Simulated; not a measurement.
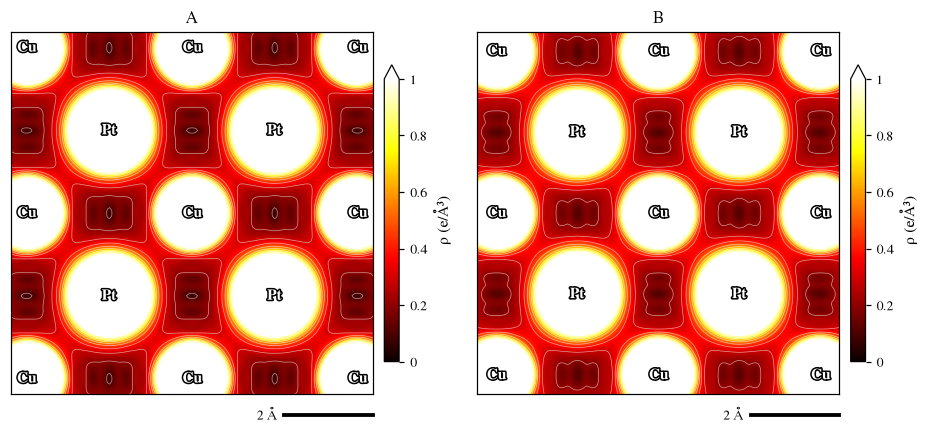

Cu3Pt. The valence pseudo-density of two cells that differ in size, on the (010) plane of each (indices in the axes of the calculation cell), at one length scale and on one colour scale; one has 12.2 and the other 12.9 Å³ an atom.

All numbers below come from an electronic-structure code, DFT PBE, scalar-relativistic, plane waves, PAW.

In a PAW calculation such maps are meaningful between the atoms, not at the nuclei.

The larger cell:

```
CELL_PARAMETERS angstrom
3.72707 0.00000 0.00000
0.00000 3.72707 0.00000
0.00000 0.00000 3.72707
ATOMIC_POSITIONS crystal
Cu 0.00000 0.50000 0.50000
Cu 0.50000 0.00000 0.50000
Cu 0.50000 0.50000 0.00000
Pt 0.00000 0.00000 0.00000
```

The smaller cell: a = 3.651 Å, b = 3.651 Å, c = 3.651 Å, α = 90.00°, β = 90.00°, γ = 90.00°.

Q: Which is the denser cell? Describe the effect of the change.

A: Panel B is the smaller cell, by 6 % in volume. From the larger cell to the smaller, Cu–Pt goes from 2.64 to 2.58 Å, and the density at its midpoint from 0.36 to 0.39 e/Å³; the pressure goes from 0.0 to 12 GPa.

Wall times with 4 atoms in the input: PBE single point, 12 s on one thread (processor not recorded); PBE cell relaxation, 21 s on 2 threads of Arm Neoverse V2. Each time covers all that its run computed. Some hosts were shared, so the times are rough. The program was a development build.
